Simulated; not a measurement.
**MnS: density, localisation and related maps**

Input

```
crystal:
  lattice:
    - [3.99600108, 0.0, 0.0]
    - [-1.99800054, 3.46063845, 0.0]
    - [0.0, 0.0, 6.446]
  atoms:
    - { symbol: Mn, position: [0.33333333, 0.66666667, 0.0], spin: 4.5 }
    - { symbol: Mn, position: [0.66666667, 0.33333333, 0.5], spin: 4.5 }
    - { symbol: S, position: [0.33333333, 0.66666667, 0.375] }
    - { symbol: S, position: [0.66666667, 0.33333333, 0.875] }
magnetization:
  spin_polarized: true
hamiltonian:
  xc: pbe
  pseudopotentials: { kind: paw }
basis:
  ecutwfc: 420
kpoints:
  mp_grid: { grid: [7, 7, 4] }
scf:
  occupations: { method: gaussian, width: 0.05 }
  lower_state_search: "off"
output:
  forces: true
  stress: true
  write_density: true
  write_potential: true
  elf: true
  volumetric_format: npy
```

Launched as:

```sh
dft run input.yaml --threads 2 --pin off --max-ram 5120MiB --backend cpu --events-out ev --progress --plain --runs-dir out
```

Below, planes, directions and counts refer to the conventional cell (a = 4.00 Å, b = 4.00 Å, c = 6.45 Å, α = 90.00°, β = 90.00°, γ = 120.00°).

Space group P6₃mc; spin-polarised.

Computed with an electronic-structure code, DFT, PBE, PAW, plane waves, scalar-relativistic.

Core electrons are frozen (PAW), and the valence fields are smoothed inside the atomic spheres.

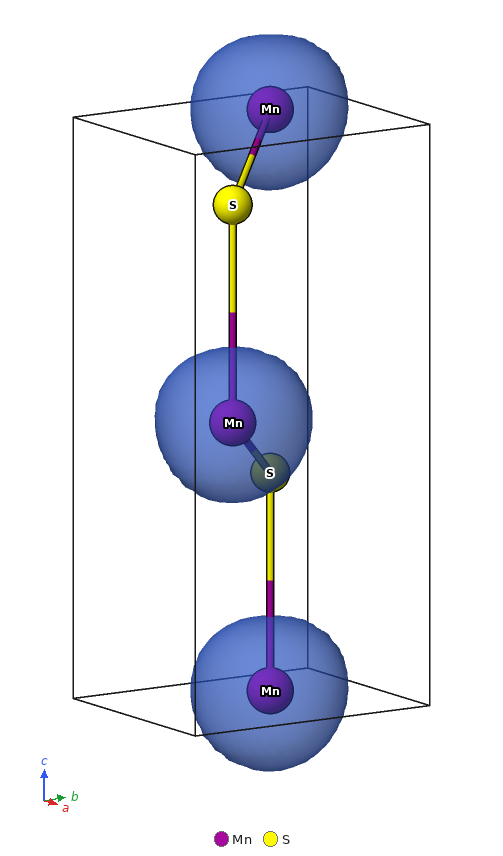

Figure 1. Isosurfaces of the spin density at +0.3 (blue) and −0.3 e/Å³ (red), seen slightly off an axis. Sticks mark near contacts.

Q: Where is the spin, and how is it ordered?

A: The spin density sits on Mn: +4.2 μB (×2) in one cell of 4 atoms, with smaller moments on S (up to +0.14 μB): parallel moments (a ferromagnetic arrangement) in this solution. The cell of the calculation (4 atoms) carries 10.0 μB of net spin moment. Only one sign reaches the isovalue.

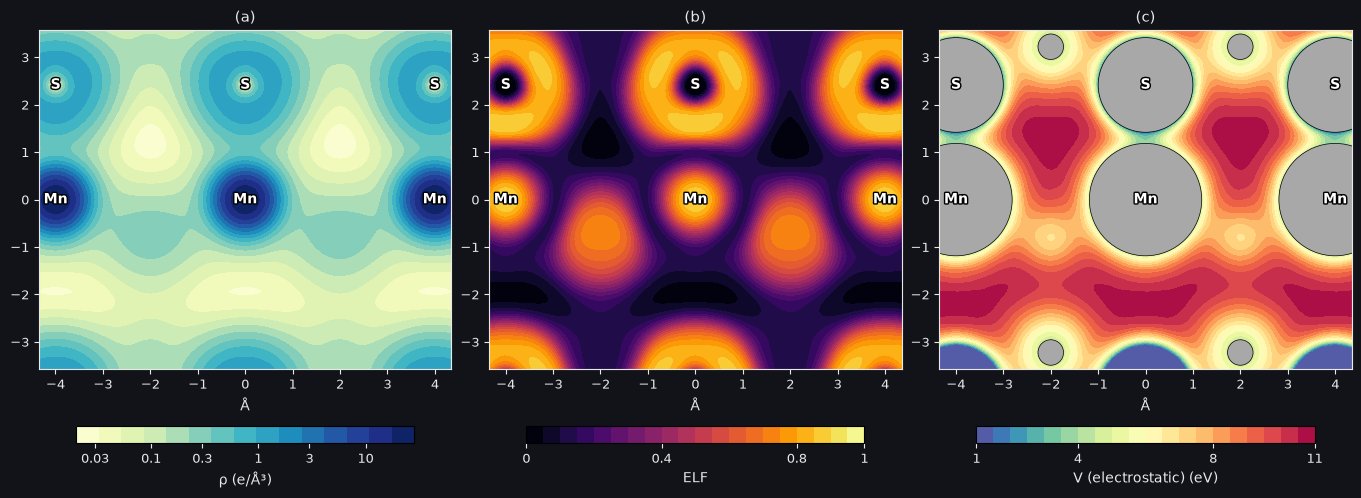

Figure 2. (a) valence pseudo-density; (b) ELF; (c) electrostatic potential energy of an electron on the (100) plane of the conventional cell. Grey discs cover the atomic cores in the potential map.

Q: What do the fields say about this system?

A: The plane passes through Mn and S nuclei.
Mn–S (2.42 Å): ρ at the midpoint is about 0.46 e/Å³; the ELF peaks at about 0.90 in the valence shell of S, 0.9 Å from its nucleus, and is about 0.50 at the midpoint.
Between the atoms the lowest density in this plane is 0.03 e/Å³.
The features right at Mn lie inside the PAW spheres, where the map follows smoothed inner orbitals and isn't to be read closely.
Outside the cores the potential energy rises away from the atoms and is highest about 2.2 Å from the nearest atoms; its zero is arbitrary.

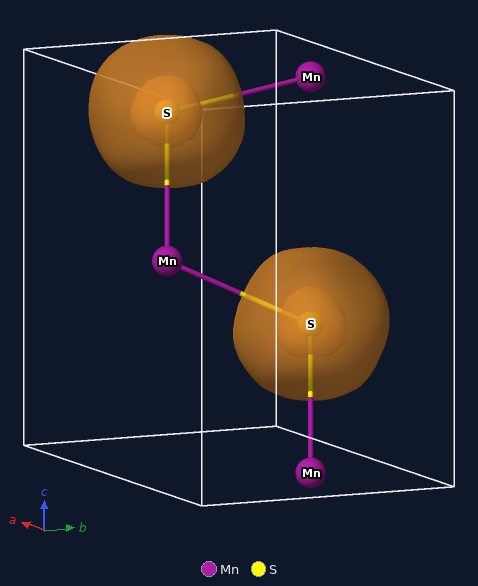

Figure 3. Isosurface of the ELF at 0.7 (orange), seen at an oblique angle. Only the valence region is drawn (cores and ρ < 0.01 e/Å³ removed). Sticks mark near contacts.

Q: Where are the electrons localised?

A: At this value the surface marks out two regions wrapped around S (the valence shell of each), counted in one cell of 4 atoms. Regions shared between cells count once.

The run behind this (4 atoms in its input) took 7.4 s of wall time on 2 threads of Intel Xeon Platinum 8375C (Ice Lake), with a peak memory of 0.45 GiB. The host was shared with other jobs. The program was a development build.
